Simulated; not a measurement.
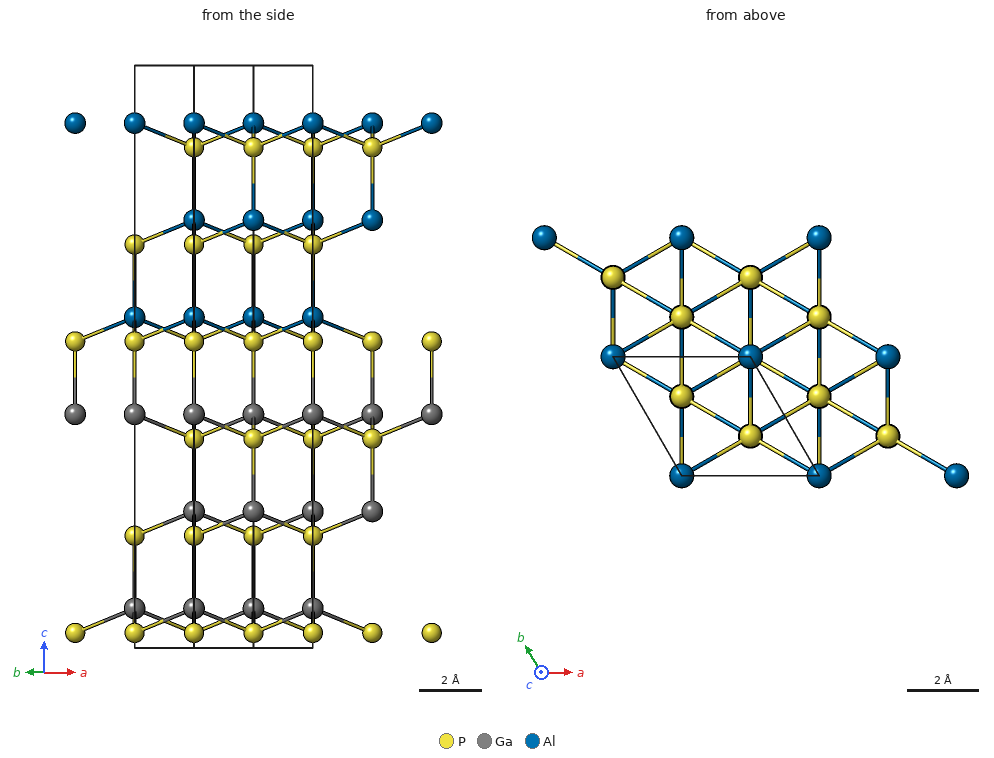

A ball-and-stick picture of a periodic stack of two materials, seen from the side and from above; the box is the simulation cell in a reduced setting, and 2×2 cells are drawn in the plane (a layer on the cell's face shows at both ends).

**Give the two components and their Miller indices.**

GaP (1 1 1) (F-43m, 6 atoms) and AlP (1 1 1) (F-43m, 6 atoms).

**Give the in-plane cell and the period of the stack.**

The in-plane vectors are 3.89 and 3.89 Å long, those of GaP, to which AlP is strained; the stack repeats after 19.1 Å.

The atoms and the stacking vector were relaxed with DFT PBE, scalar-relativistic, plane waves, PAW, the in-plane cell held. The two parents, named as they started, are listed structures, not always the stable forms, and thin layers can change their stacking on relaxation.

Cost: the PBE cell relaxation behind this (12 atoms in its input) took 2.2 min on one thread of virtual AMD Turin (Zen 5), with a peak memory of 0.81 GiB. The host was shared, so the time is rough. The program was a development build.
